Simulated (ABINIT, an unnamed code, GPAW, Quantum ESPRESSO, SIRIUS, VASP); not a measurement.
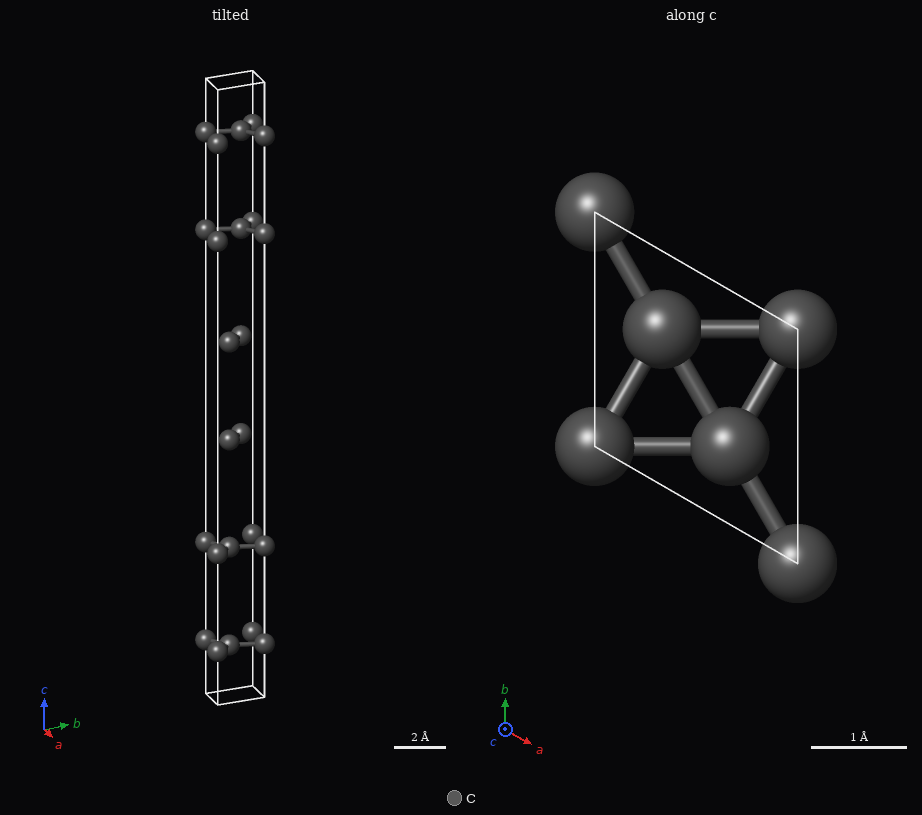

C, space group R-3m (No. 166), a = 2.466 Å, b = 2.466 Å, c = 24.848 Å, α = 90.00°, β = 90.00°, γ = 120.00°. Shown here is a ball-and-stick view of the crystal, taken slightly off an axis and along the c axis. Thin lines show the conventional unit cell, with boundary atoms drawn in all their periodic places. The cell is a structure listed in the Materials Project. This isn't the form of C at room conditions, which is graphite.

One fixed geometry in six programs or potential sets. Alike in all runs: functional PBE; k mesh 12 × 12 × 12 on the run's cell of 4 atoms; occupations fermi-dirac, width 0.05 eV; no spin polarisation; no spin-orbit coupling.

| program | gap (eV) | pressure (GPa) |
| --- | --- | --- |
| SIRIUS (PseudoDojo 0.4.1 standard) | 0.18 | 0.0 |
| unnamed-code LAPW (all-electron) | 0.18 | 0.1 |
| ABINIT (JTH PAW PBE v2.0) | 0.18 | -0.1 |
| GPAW (PAW data 1.2.1) | 0.18 | 0.0 |
| Quantum ESPRESSO (SSSP 1.3 efficiency) | 0.18 | 0.2 |
| VASP (PBE potentials, release 64 C) | ? | ? |

Question: What does VASP (PBE potentials, release 64 C) give?

Answer: A gap of 0.18 eV and a pressure of 0.5 GPa. The other rows span 0.18 to 0.18 eV and -0.1 to 0.2 GPa.

Question: Is this cell larger or smaller than the equilibrium cell of this functional?

Answer: The pressures reach from -0.1 to 0.5 GPa, across zero or close to it, so the programs don't settle the sign.

Gaps are the least found among the computed k-points, which can miss the band edges. Plane-wave pressures hold the error of each finite cutoff.

Run times:

- unnamed code: 42 s of wall time on 2 threads of an Arm Neoverse V1, started by `dft run input.yaml --threads 2 --pin off --max-ram 5120MiB --backend cpu --events-out ev --progress --plain --runs-dir out`.

Each run was timed once on a shared host, so it is rough. A time includes anything else that the run computed. The unnamed code was a development build. Quantum ESPRESSO was version 7.5.
